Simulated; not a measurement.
Field-gradient calculation, with input and output: K2PtBr6 (part 1 of 2)

System: K2PtBr6 (Fm-3m, 9 atoms in the cell).
Method: DFT, PBE, plane waves, PAW, no spin polarisation.

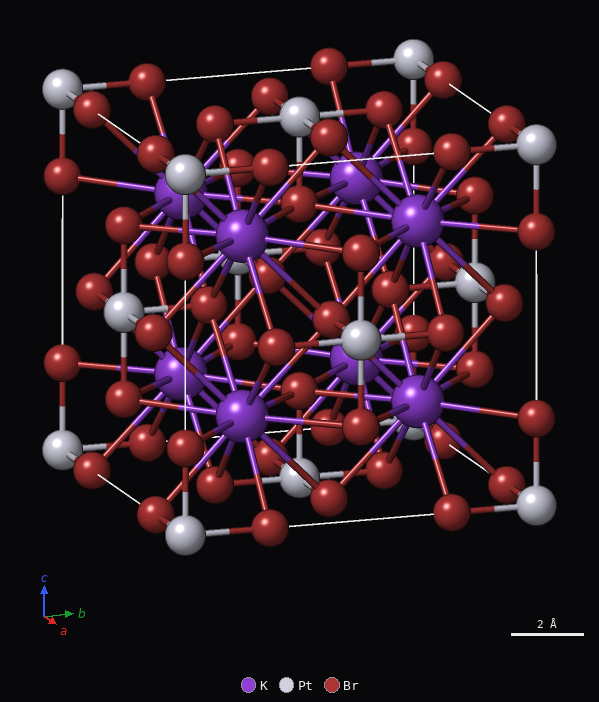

*The structure as given in the input (ball-and-stick view of the cell 4 times as large as that of the calculation, set on its symmetry axes, seen slightly off an axis).*

The input
```yaml
crystal:
  lattice:
    - [0.0, 5.175, 5.175]
    - [5.175, 0.0, 5.175]
    - [5.175, 5.175, 0.0]
  atoms:
    - { symbol: K, position: [0.25, 0.25, 0.25] }
    - { symbol: K, position: [0.75, 0.75, 0.75] }
    - { symbol: Pt, position: [0.0, 0.0, 0.0] }
    - { symbol: Br, position: [0.759052008, 0.240947992, 0.240947992] }
    - { symbol: Br, position: [0.240947992, 0.759052008, 0.240947992] }
    - { symbol: Br, position: [0.240947992, 0.759052008, 0.759052008] }
    - { symbol: Br, position: [0.759052008, 0.240947992, 0.759052008] }
    - { symbol: Br, position: [0.240947992, 0.240947992, 0.759052008] }
    - { symbol: Br, position: [0.759052008, 0.759052008, 0.240947992] }
kpoints:
  mp_grid: { grid: [5, 5, 5] }
scf:
  occupations: { method: fermi_dirac, width: 0.02 }
  mixing: { preconditioner: kerker_dos }
hamiltonian:
  xc: pbe
  pseudopotentials: { kind: paw, frozen_core: stored }
output:
  forces: true
  stress: true
  populations: true
  efg: { quadrupole_moments_barn: { K: 0.0603, Br: 0.2579 } }
  write_density: true
  write_potential: true
  elf: true
  volumetric_format: npy
accuracy: high
```

Machine: 1 thread of Intel Xeon (Sapphire Rapids), 64 GiB of memory available, shared host.

Launched with:
```bash
dft run input.yaml --threads 1 --pin off --max-ram 3072MiB --backend cpu --events-out ev --progress --plain --runs-dir out
```

The program's output
```
Pt: output.efg is read without spin–orbit coupling, which moves field gradients at and beside such atoms by some per cent and up to a factor of two; PAW files take it under magnetization.noncollinear and magnetization.spin_orbit
Engine: dft, x86_64-unknown-linux-gnu
Pseudopotentials: kind: paw
Pseudopotential: K, paw, valence charge 9, recommended cutoff 420 eV (normal), K.paw
Pseudopotential: Pt, paw, valence charge 18, recommended cutoff 420 eV (normal), Pt.paw
Pseudopotential: Br, paw, valence charge 7, recommended cutoff 420 eV (normal), Br.paw
Functional definition: PBE
  parameter kappa = 0.804
  parameter beta = 0.06672455060314922
  exchange = pbe_x(kappa = kappa, mu = beta*pi^2/3)
  correlation = pbe_c(beta = beta)
Crystal: 9 atoms, lattice volume = 277.179 Å³
Basis set: ecut = 420 eV, 5521 PW (Γ), exchange–correlation on 120×120×120 points (8 copies of the dense FFT grid, shifted against one another)
Bands: 48, of which v1, the nominal top of the filled ones, is band 39 counted from 1 (38 counted from 0)
Symmetry: 48 space group operations
Space group: Fm-3m (ITA 225), of the structure as read, at distance tolerance 6.5e-5 Å
k-points: 10 of 125
Non-local potential: K, projectors of the file, l = 0: 3, l = 1: 2, l = 2: 2
Non-local potential: Pt, projectors of the file, l = 0: 3, l = 1: 2, l = 2: 2, l = 3: 1
Non-local potential: Br, projectors of the file, l = 0: 2, l = 1: 2, l = 2: 2
PAW form: soft (Blöchl's): semilocal exchange-correlation on the pseudo side does not see the compensation charge
PAW one-centre angular grid: K, 110 points (default); XC on 64 Gauss nodes
PAW one-centre angular grid: Pt, 590 points (default); XC on 64 Gauss nodes
PAW one-centre angular grid: Br, 110 points (default); XC on 64 Gauss nodes
Initial density: superposition of atomic densities (neutral atoms: chi_scale 0, normalization atom), corrected by the library's trained network
Initial wavefunctions: pseudopotential atomic-orbital guess
Functional: x = pbe(κ = 0.804, μ = 0.2195149727645171), c = pbe(β = 0.06672455060314922)
SCF iter   1: F=—  HF=-32306.633837 eV  |F-HF|=—  |Δ(HF+E_count)|=         —  Δρ=7.81e-4  dr2=5.67e-4  ethr=1.77e-3  ⟨swp⟩=11.3  Hψ=2476  notcnv=0
SCF iter   2: F=—  HF=-32306.643172 eV  |F-HF|=—  |Δ(HF+E_count)|=   9.33e-3  Δρ=5.86e-4  dr2=1.66e-3  ethr=7.27e-7  ⟨swp⟩=3.0  Hψ=1345  notcnv=0  defer=37
SCF iter   3: F=—  HF=-32306.643170 eV  |F-HF|=—  |Δ(HF+E_count)|=   1.92e-6  Δρ=4.18e-4  dr2=4.70e-4  ethr=7.27e-7  ⟨swp⟩=2.0  Hψ=649  notcnv=0  defer=37
SCF iter   4: F=—  HF=-32306.643230 eV  |F-HF|=—  |Δ(HF+E_count)|=   6.00e-5  Δρ=1.98e-4  dr2=3.14e-5  ethr=6.03e-7  ⟨swp⟩=2.0  Hψ=578  notcnv=0  defer=37
SCF iter   5: F=—  HF=-32306.643128 eV  |F-HF|=—  |Δ(HF+E_count)|=   1.02e-4  Δρ=6.82e-5  dr2=9.84e-6  ethr=4.02e-8  ⟨swp⟩=2.0  Hψ=766  notcnv=0  defer=37
SCF iter   6: F=—  HF=-32306.643136 eV  |F-HF|=—  |Δ(HF+E_count)|=   8.06e-6  Δρ=2.34e-5  dr2=3.58e-6  ethr=1.26e-8  ⟨swp⟩=2.0  Hψ=630  notcnv=0  defer=37
SCF iter   7: F=—  HF=-32306.643136 eV  |F-HF|=—  |Δ(HF+E_count)|=   3.35e-7  Δρ=9.54e-6  dr2=5.63e-7  ethr=4.59e-9  ⟨swp⟩=1.5  Hψ=441  notcnv=0  defer=37
iter 8 met the thresholds in force, and the SCF goes on for the forces or the stress (scf.convergence.dr2_threshold)
SCF iter   8: F=-32306.643136 eV  HF=-32306.643136 eV  |F-HF|=1.72e-8  |Δ(HF+E_count)|=   1.00e-7  Δρ=2.01e-6  dr2=2.12e-8  ethr=1.28e-10  ⟨swp⟩=16.1  Hψ=4014  notcnv=0
SCF iter   9: F=—  HF=-32306.643136 eV  |F-HF|=—  |Δ(HF+E_count)|=   3.14e-9  Δρ=9.85e-7  dr2=5.79e-9  ethr=2.72e-11  ⟨swp⟩=1.0  Hψ=436  notcnv=0
SCF iter  10: F=-32306.643136 eV  HF=-32306.643136 eV  |F-HF|=0.00e0  |Δ(HF+E_count)|=   1.00e-9  Δρ=4.78e-8  dr2=1.47e-11  ethr=1.00e-12  ⟨swp⟩=6.8  Hψ=2813  notcnv=0
SCF 1 converged in 10 iterations: F = -32306.643136 eV  dr2 = 1.47e-11
  greatest PAW one-centre occupation: 1.000 electrons in one spin orbital (limit 2), on the Pt atom at site 2 (counted from 0), in its partial waves of l = 0
```

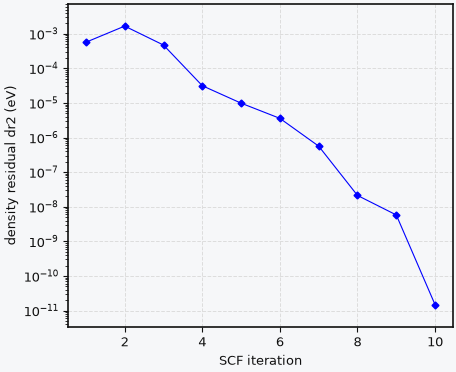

*Convergence of the self-consistent field: density residual dr2 against the SCF iteration.*

The residual comes down, with one marked jump up, by a factor of about 3, at step 2.

```
SCF converged after 10 iterations
Free energy (F): -32306.643136 eV
Harris-Foulkes:  -32306.643136 eV  (|F-HF|=0.00e0)
Internal energy: -32306.643136 eV  (E = F + TS)
E sigma→0 (E₀):  -32306.643136 eV
Fermi energy:    3.868527 eV
--- Per-component energies (eV) ---
  E_band       = -764.065826
  E_kinetic    = 1942.500931
  E_local      = -6365.526834  (includes V_loc(G=0)·N_el)
  E_nonlocal   = 645.742943
  E_hartree    = 2339.858236
  E_xc         = -2116.978192
  E_vxc        = -1251.357140  (∫ρ·V_xc dr)
  E_paw        = -24497.342963  (= ΣΔE_a)
  E_vpaw       = -415.142264  (= ΣTr[D̂ρ^β])
  E_aug_tail   = 0.000203  (compensation charges beyond the density's cutoff)
  E_ewald      = -4254.897459
  E_smearing   = -0.000000  (= −TS)
  E_closure    = 0.000000  (closes the sum)
  Σ components = -32306.643136   (vs F -32306.643136, Δ=0.00e0)
--- Forces (eV/Å), atoms counted from 1 ---
  atom   1  K     -0.00000000     0.00000000     0.00000000
  atom   2  K      0.00000000     0.00000000    -0.00000000
  atom   3  Pt    -0.00000000     0.00000000     0.00000000
  atom   4  Br    -0.00184214    -0.00000000    -0.00000000
  atom   5  Br     0.00000000    -0.00184214     0.00000000
  atom   6  Br     0.00184214     0.00000000     0.00000000
  atom   7  Br    -0.00000000     0.00184214     0.00000000
  atom   8  Br     0.00000000     0.00000000    -0.00184214
  atom   9  Br     0.00000000     0.00000000     0.00184214
  max |Σ_I F_I| component: 5.71e-18 eV/Å
--- Stress (GPa, compression-positive) ---
        0.904066      -0.000000      -0.000000
        0.000000       0.904066       0.000000
       -0.000000      -0.000000       0.904066
  P = ⅓ Tr σ = 0.9041 GPa (9.041 kbar)
--- PAW observables at the nuclei: V_zz in 10²¹ V/m², potentials from the cell's mean, atoms counted from 1 ---
  atom   1  K  V_zz =    -0.000000   η = 0.0000   by run symmetry: forbidden   C_q = -0.0000 MHz
            electrostatic potential = -2064.711296 V   contact ρ = none
  atom   2  K  V_zz =    +0.000000   η = 0.0000   by run symmetry: forbidden   C_q = +0.0000 MHz
            electrostatic potential = -2064.711296 V   contact ρ = none
  atom   3  Pt V_zz =    -0.000000   η = 0.0000   by run symmetry: forbidden
            electrostatic potential = -16105.327047 V   contact ρ = none
  atom   4  Br V_zz =   +54.014397   η = 0.0000   by run symmetry: allowed   C_q = +336.8335 MHz
            electrostatic potential = -4906.101721 V   contact ρ = none
  atom   5  Br V_zz =   +54.014397   η = 0.0000   by run symmetry: allowed   C_q = +336.8335 MHz
            electrostatic potential = -4906.101721 V   contact ρ = none
  atom   6  Br V_zz =   +54.014397   η = 0.0000   by run symmetry: allowed   C_q = +336.8335 MHz
            electrostatic potential = -4906.101721 V   contact ρ = none
  atom   7  Br V_zz =   +54.014397   η = 0.0000   by run symmetry: allowed   C_q = +336.8335 MHz
            electrostatic potential = -4906.101721 V   contact ρ = none
  atom   8  Br V_zz =   +54.014397   η = 0.0000   by run symmetry: allowed   C_q = +336.8335 MHz
            electrostatic potential = -4906.101721 V   contact ρ = none
  atom   9  Br V_zz =   +54.014397   η = 0.0000   by run symmetry: allowed   C_q = +336.8335 MHz
            electrostatic potential = -4906.101721 V   contact ρ = none
--- Band table (eV; the first three rows and the last of 10) ---
  k-point 0: bands = ["-95.1446", "-49.3341", "-49.3341", "-49.3341", "-25.3127", "-25.3116", "-10.9884", "-10.2297", "-10.2297", "-10.2297", "-10.1366", "-10.1366", "-8.8052", "-8.8052", "-8.8052", "-8.7910", "-8.7910", "-8.7910", "-1.8599", "-0.9782", "-0.9782", "-0.5069", "-0.5069", "-0.5069", "0.2928", "0.2928", "0.2928", "2.3059", "2.3059", "2.3059", "2.3705", "2.3705", "2.3705", "2.8295", "2.8295", "2.8295", "3.2945", "3.2945", "3.2945", "5.5712", "5.5712", "7.6828", "7.8110", "8.7849", "9.4609", "9.4609", "10.0745", "10.0745"]
  k-point 1: bands = ["-95.1446", "-49.3341", "-49.3341", "-49.3341", "-25.3126", "-25.3117", "-10.9536", "-10.2911", "-10.2263", "-10.2263", "-10.1453", "-10.1453", "-8.8003", "-8.8003", "-8.7903", "-8.7884", "-8.7884", "-8.7832", "-1.7187", "-1.0505", "-1.0505", "-0.4933", "-0.4660", "-0.4660", "0.2062", "0.4911", "0.4911", "2.0223", "2.0223", "2.1214", "2.4389", "2.5647", "2.5647", "2.6370", "2.8115", "2.8115", "3.1226", "3.1226", "3.2013", "5.4223", "5.4223", "8.0859", "8.2414", "9.0767", "9.7355", "9.7355", "10.1562", "10.4929"]
  k-point 2: bands = ["-95.1446", "-49.3341", "-49.3341", "-49.3341", "-25.3123", "-25.3120", "-10.8812", "-10.4046", "-10.2183", "-10.2183", "-10.1619", "-10.1619", "-8.7911", "-8.7911", "-8.7854", "-8.7854", "-8.7708", "-8.7678", "-1.4535", "-1.1449", "-1.1449", "-0.4331", "-0.3885", "-0.3885", "0.0288", "0.8256", "0.8256", "1.6621", "1.8002", "1.8002", "2.5163", "2.6078", "2.6357", "2.6357", "2.7333", "2.7333", "2.8470", "2.8470", "2.9930", "5.2330", "5.2330", "8.8520", "9.2018", "9.5815", "10.2630", "10.3658", "10.3658", "10.9078"]
  k-point 9: bands = ["-95.1446", "-49.3341", "-49.3341", "-49.3341", "-25.3122", "-25.3120", "-10.8408", "-10.4053", "-10.2585", "-10.2439", "-10.1870", "-10.1460", "-8.7891", "-8.7871", "-8.7807", "-8.7741", "-8.7666", "-8.7589", "-1.3775", "-1.2368", "-1.0602", "-0.4807", "-0.3847", "-0.3086", "0.5010", "0.6270", "0.8663", "1.7284", "1.8270", "1.8964", "1.9897", "2.1484", "2.4266", "2.4276", "2.7212", "2.8012", "2.9454", "3.0370", "3.0503", "4.7397", "5.3183", "9.4113", "9.8764", "10.2595", "10.4803", "10.7073", "11.0127", "11.1558"]
--- Löwdin populations: 9 sites ---
  site symbol       q [e]
     0      K      8.3145
     1      K      8.3145
     2     Pt     17.2869
     3     Br      7.2940
     4     Br      7.2940
     5     Br      7.2940
     6     Br      7.2940
     7     Br      7.2940
     8     Br      7.2940
  spilling = 0.004107 (of n_electrons = 78.000000)
```

The run behind this (9 atoms in its input) took 10 s of wall time on one thread of Intel Xeon Platinum 8488C (Sapphire Rapids). The machine was shared, and the program was a development build.
